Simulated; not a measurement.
**Pt: band-structure calculation**

System: Pt (P6₃/mmc, 2 atoms in the cell).
Method: DFT r2SCAN, scalar-relativistic, plane waves, PAW, no spin polarisation.

The structure derives from a Materials Project entry. Figures and captions count atoms from 1; the log counts them from 0 in places.

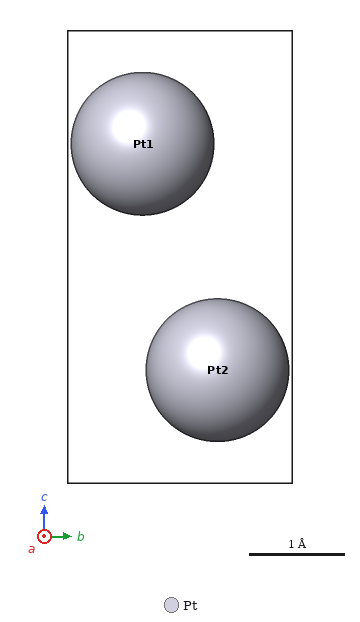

*The structure as given in the input (spheres-only view of the cell of the calculation, along the a axis; atoms are numbered from 1 in the order of the input).*

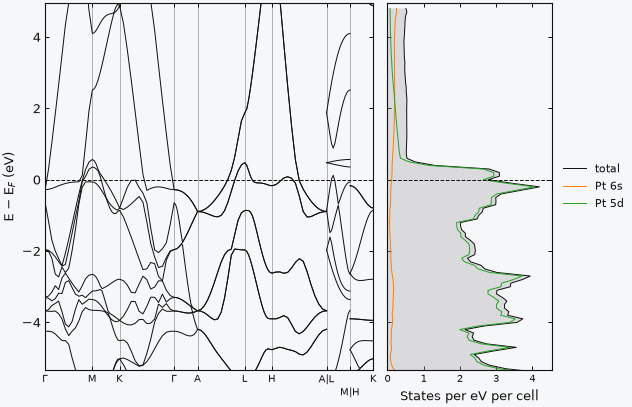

*Band structure along Γ–M–K–Γ–A–L–H–A|L–M|H–K and density of states (projected on Löwdin-orthogonalised atomic shells), with energies from the Fermi level.*

Bands cross the Fermi level: a metal at this level of theory.

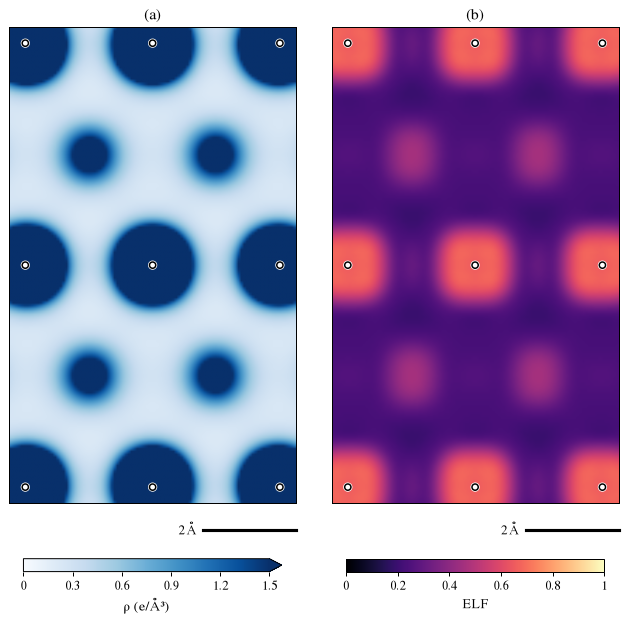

*(a) valence charge density (pseudo); (b) ELF on the (100) plane of the conventional cell. Circles mark the nuclei in the plane (Pt).*

Pt–Pt (2.73 Å): ρ is about 0.4 e/Å³ halfway; the ELF is about 0.30 at the midpoint (no shared electron pair). Away from the nuclei the density in this plane falls to 0.21 e/Å³ at its lowest. The strong features right at Pt lie inside the PAW spheres (semicore, d or f shells) and say nothing about bonding. In a PAW calculation such maps are meaningful between the atoms, not at the nuclei.

The input and output of the run follow.

Input file
```yaml
crystal:
  lattice:
    - [2.7329693126, 0.0, 0.0]
    - [-1.3664846563, 2.3668208525, 0.0]
    - [0.0, 0.0, 4.7653532693]
  atoms:
    - { symbol: Pt, position: [0.6666666667, 0.3333333333, 0.75] }
    - { symbol: Pt, position: [0.3333333333, 0.6666666667, 0.25] }
basis:
  ecutwfc: 500
kpoints:
  mp_grid: { grid: [18, 18, 10] }
  band_path:
    path:
      - [[0.0, 0.0, 0.0], [0.5, 0.0, 0.0], [0.33333333, 0.33333333, 0.0], [0.0, 0.0, 0.0], [0.0, 0.0, 0.5], [0.5, 0.0, 0.5], [0.33333333, 0.33333333, 0.5], [0.0, 0.0, 0.5]]
      - [[0.5, 0.0, 0.5], [0.5, 0.0, 0.0]]
      - [[0.33333333, 0.33333333, 0.5], [0.33333333, 0.33333333, 0.0]]
    npoints: 14
hamiltonian:
  xc: r2scan
scf:
  occupations: { method: gaussian, width: 0.1 }
  n_extra_bands: 6
output:
  forces: true
  stress: true
  eigenvalues: true
  populations: true
  dos: { projected: true, de: 0.02, nscf_kmesh: { grid: [27, 27, 15] } }
  bader: true
  write_density: true
  write_potential: true
  elf: true
  volumetric_format: npy
```

Run as:
```bash
dft run input.yaml --threads 1 --pin off --max-ram 2560MiB --backend cpu --events-out ev --progress --plain --runs-dir out
```

Log
```
scf.n_extra_bands = 6 over 18 filled bands (N_el = 36.0): the run solves 24 bands
Engine: dft, aarch64-unknown-linux-gnu
Pseudopotentials: kind: paw
Pseudopotential: Pt, paw, valence charge 18, recommended cutoff 500 eV (meta_gga), Pt.paw
Functional definition: r2SCAN
  parameter k0 = 0.174
  parameter k1 = 0.065
  parameter a1 = 4.9479
  exchange = r2scan_x(k0 = k0, k1 = k1, a1 = a1)
  correlation = r2scan_c
Crystal: 2 atoms, lattice volume = 30.824 Å³
Basis set: ecut = 500 eV, 749 PW (Γ), exchange–correlation on 80×80×144 points (64 copies of the dense FFT grid, shifted against one another)
Bands: 24, of which v1, the nominal top of the filled ones, is band 18 counted from 1 (17 counted from 0)
Symmetry: 24 space group operations
Space group: P63/mmc (ITA 194), of the structure as read, at distance tolerance 3.1e-5 Å
k-points: 222 of 3240
Non-local potential: Pt, projectors of the file, l = 0: 3, l = 1: 2, l = 2: 2, l = 3: 1
PAW form: soft (Blöchl's): semilocal exchange-correlation on the pseudo side does not see the compensation charge
PAW frozen core: Pt, regenerated for the run's functional (the file was generated under x = pbe(κ = 0.804, μ = 0.2195149727645171), c = pbe(β = 0.06672455060314922))
PAW one-centre angular grid: Pt, 590 points (default); XC on 160 Gauss nodes
Initial density: superposition of atomic densities (neutral atoms: chi_scale 0, normalization atom), corrected by the library's trained network
Initial wavefunctions: pseudopotential atomic-orbital guess
Functional: x = r2scan, c = r2scan; τ floored in thin density (d = 2e-4 eV/Å³)
SCF iter   1: F=—  HF=-25073.452354 eV  |F-HF|=—  |Δ(HF+E_count)|=         —  Δρ=1.59e-2  dr2=4.98e-2  dr2_τ=2.24e-2  ethr=1.77e-3  ⟨swp⟩=5.3  Hψ=22045  notcnv=0  defer=15
preconditioner: auto → Kerker (q_TF=auto, 2.800 Å⁻¹)  [metal: Δε(μ)=0.006 eV  Ē_g=12.538 eV  σ=0.100 eV  W_gap=0.03  n_scr=10 (ndim 8)  ℏωp=29.9 eV  f_vac=0.000  D(μ)=3.17/eV (n_scr^D=36)]
SCF iter   2: F=—  HF=-25073.459221 eV  |F-HF|=—  |Δ(HF+E_count)|=   6.87e-3  Δρ=7.77e-3  dr2=9.51e-3  dr2_τ=1.36e-3  ethr=1.38e-4  ⟨swp⟩=2.4  Hψ=9521  notcnv=0  defer=211
SCF iter   3: F=—  HF=-25073.459777 eV  |F-HF|=—  |Δ(HF+E_count)|=   5.56e-4  Δρ=1.78e-3  dr2=4.56e-4  dr2_τ=2.45e-5  ethr=2.64e-5  ⟨swp⟩=2.0  Hψ=7108  notcnv=0  defer=211
SCF iter   4: F=—  HF=-25073.460003 eV  |F-HF|=—  |Δ(HF+E_count)|=   2.26e-4  Δρ=3.34e-4  dr2=1.91e-5  dr2_τ=2.63e-6  ethr=1.27e-6  ⟨swp⟩=2.0  Hψ=7307  notcnv=0  defer=211
SCF iter   5: F=—  HF=-25073.460027 eV  |F-HF|=—  |Δ(HF+E_count)|=   2.42e-5  Δρ=1.06e-4  dr2=2.86e-6  dr2_τ=1.74e-7  ethr=5.31e-8  ⟨swp⟩=2.5  Hψ=9084  notcnv=0  defer=211
SCF iter   6: F=-25073.460032 eV  HF=-25073.460032 eV  |F-HF|=1.38e-7  |Δ(HF+E_count)|=   4.56e-6  Δρ=2.26e-5  dr2=8.30e-8  dr2_τ=3.88e-8  ethr=2.78e-10  ⟨swp⟩=9.7  Hψ=36339  notcnv=0
SCF 1 converged in 6 iterations: F = -25073.460032 eV  dr2 = 8.30e-8
  greatest PAW one-centre occupation: 1.000 electrons in one spin orbital (limit 2), on the Pt atom at site 1 (counted from 0), in its partial waves of l = 0
NSCF: frozen V_eff on 129 k-points
NSCF: frozen V_eff on 600 k-points
SCF converged after 6 iterations
Free energy (F): -25073.460032 eV
Harris-Foulkes:  -25073.460032 eV  (|F-HF|=1.38e-7)
Internal energy: -25073.444082 eV  (E = F + TS)
E sigma→0 (E₀):  -25073.452057 eV
Entropy (-TS):   -0.015950 eV (-7.975 meV/atom)
Fermi energy:    22.430521 eV
--- Per-component energies (eV) ---
  E_band       = -314.134173
  E_kinetic    = 1275.815695
  E_local      = -2996.653504  (includes V_loc(G=0)·N_el)
  E_nonlocal   = 404.242054
  E_hartree    = 1114.919758
  E_xc         = -500.264094
  E_vxc        = -675.084950  (∫ρ·V_xc dr)
  E_paw        = -18959.832123  (= ΣΔE_a)
  E_vpaw       = -595.426265  (= ΣTr[D̂ρ^β])
  E_aug_tail   = 0.000307  (compensation charges beyond the density's cutoff)
  E_vtau       = 43.122458  (kinetic-family band-sum trace: ∫τ·v_τ [+ j·A + Jᵃ·Aᵃ] dr)
  E_ewald      = -5411.209186
  E_core_change = -0.462989  (= ΣΔE_core)
  E_smearing   = -0.015950  (= −TS)
  E_closure    = 0.000000  (closes the sum)
  Σ components = -25073.460032   (vs F -25073.460032, Δ=0.00e0)
--- Forces (eV/Å), atoms counted from 1 ---
  atom   1  Pt    -0.00000000    -0.00000000     0.00000000
  atom   2  Pt    -0.00000000     0.00000000     0.00000000
  max |Σ_I F_I| component: 3.70e-17 eV/Å
--- Stress (GPa, compression-positive) ---
       -0.004842       0.000000       0.000000
       -0.000000      -0.004842       0.000000
        0.000000       0.000000       0.035702
  P = ⅓ Tr σ = 0.0087 GPa (0.087 kbar)
--- Band table (eV; the first three rows and the last of 222) ---
  k-point 0: bands = ["-77.9980", "-77.9739", "-31.7060", "-31.4602", "-31.4602", "-31.4144", "-31.4144", "-31.3220", "12.2400", "14.8943", "18.1829", "18.7504", "18.7504", "19.1316", "19.1316", "20.4750", "20.4750", "21.7850", "22.1501", "22.1501", "27.4944", "38.3670", "38.8140", "40.4964"]
  k-point 1: bands = ["-77.9974", "-77.9745", "-31.6968", "-31.4591", "-31.4591", "-31.4156", "-31.4156", "-31.3316", "12.3303", "14.8851", "18.1616", "18.7367", "18.7367", "19.1056", "19.1056", "20.5418", "20.5418", "21.3389", "22.1314", "22.1314", "28.1025", "37.9671", "39.2557", "40.3099"]
  k-point 2: bands = ["-77.9957", "-77.9762", "-31.6700", "-31.4558", "-31.4558", "-31.4188", "-31.4188", "-31.3594", "12.5936", "14.8424", "18.1085", "18.7090", "18.7090", "19.0348", "19.0348", "20.3888", "20.7236", "20.7236", "22.0697", "22.0697", "29.5448", "37.5086", "39.6871", "39.8600"]
  k-point 221: bands = ["-77.9507", "-77.9507", "-31.7870", "-31.7870", "-31.7567", "-31.7567", "-31.4185", "-31.4185", "16.9926", "16.9926", "17.6631", "17.6631", "18.5315", "18.5315", "19.8111", "19.8111", "22.2620", "22.2620", "29.5475", "29.5475", "29.5861", "29.5861", "31.9076", "31.9076"]
--- Löwdin populations: 2 sites ---
  site symbol       q [e]
     0     Pt     17.8640
     1     Pt     17.8640
  spilling = 0.007554 (of n_electrons = 36.000000)
--- Bader charges: 2 sites ---
  site symbol  charge [e]  shift [e]
     0     Pt      0.0000     0.0000
     1     Pt      0.0000     0.0000
  estimated error of the sums over rays = 6.6e-5 e
```

File populations.tsv
```
# site	symbol	l	j	q
# orbitals = lowdin
# n_electrons = 36.000000
# spilling = 0.007554
0	Pt	0_5S	-	1.986057
0	Pt	0_6S	-	0.943963
0	Pt	1_5P	-	5.997645
0	Pt	2_5D	-	8.936361
1	Pt	0_5S	-	1.986057
1	Pt	0_6S	-	0.943963
1	Pt	1_5P	-	5.997645
1	Pt	2_5D	-	8.936361
```

Summary

- outcome: converged
- space group (tolerance 0.01 Å): P6₃/mmc (194)
- electrons treated: 36
- free energy: −25073.4600 eV
- Fermi energy: 22.431 eV
- gap on the k-point mesh: none (metallic)
- pressure: 0.01 GPa
- largest force (length of the vector): under 0.001 eV/Å
- hardware: 1 thread of Arm Neoverse V2, 24 GiB of memory available, shared host
- wall time: 50 s
- peak memory: 0.59 GiB

Notes

Spin–orbit coupling is left out, which matters for Pt.
